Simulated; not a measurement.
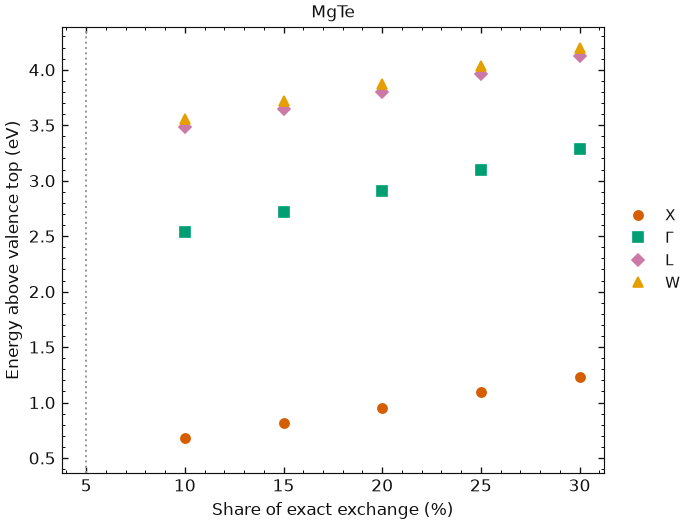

Lowest conduction level at each named k point, counted from the valence-band top at Γ. One run is left out (dotted line).

System: rocksalt MgTe, space group Fm-3m (No. 225), 2 atoms in the primitive cell; cubic a = 5.945 Å. The share of short-range exact exchange is varied in a hybrid of HSE form (ω = 0.2 Å⁻¹). Method: built-in PAW, no spin polarisation, no spin-orbit coupling, 4×4×4 k mesh, 420 eV cutoff, Fermi-Dirac smearing of 0.05 eV.

| exact exchange | X (eV) | Γ (eV) | L (eV) | W (eV) |
| --- | --- | --- | --- | --- |
| 10 % | 0.68 | 2.54 | 3.49 | 3.56 |
| 15 % | 0.81 | 2.72 | 3.64 | 3.71 |
| 20 % | 0.95 | 2.90 | 3.80 | 3.88 |
| 25 % | 1.09 | 3.09 | 3.96 | 4.04 |
| 30 % | 1.23 | 3.28 | 4.12 | 4.20 |

**Fill in the row for 5 %.**

Fits through the other points give 0.54 eV at X, 2.35 eV at Γ, 3.33 eV at L and 3.39 eV at W (straight lines). The run itself gives 0.55, 2.36, 3.33 and 3.40 eV, within 0.01 eV of the estimates.

**Which of these conduction levels is lowest, and does that change?**

The lowest is the one at X, over the whole range, so among these points the gap stays indirect.

**How fast do the levels move with the share?**

Straight lines have slopes of +0.27 at X, +0.37 at Γ, +0.32 at L and +0.32 at W (eV for each 10 % of exact exchange).

The k mesh is coarse, so the values aren't converged, least of all with exact exchange. Spin-orbit coupling is left out, which matters for Te. The PAW data sets were made with another functional. The usual form of MgTe is wurtzite or NiAs-type.

Timing: 6 timed runs behind this (inputs of 2 atoms) took 8.6 to 9.8 s of wall time each (median 9 s), on 2 threads of Intel Xeon Platinum 8223CL (Skylake/Cascade Lake). Launch command: `dft run input.yaml --threads 2 --pin off --max-ram 5632MiB --backend cpu --events-out ev --progress --plain --runs-dir out`. The hosts were shared, and the program was a development build.
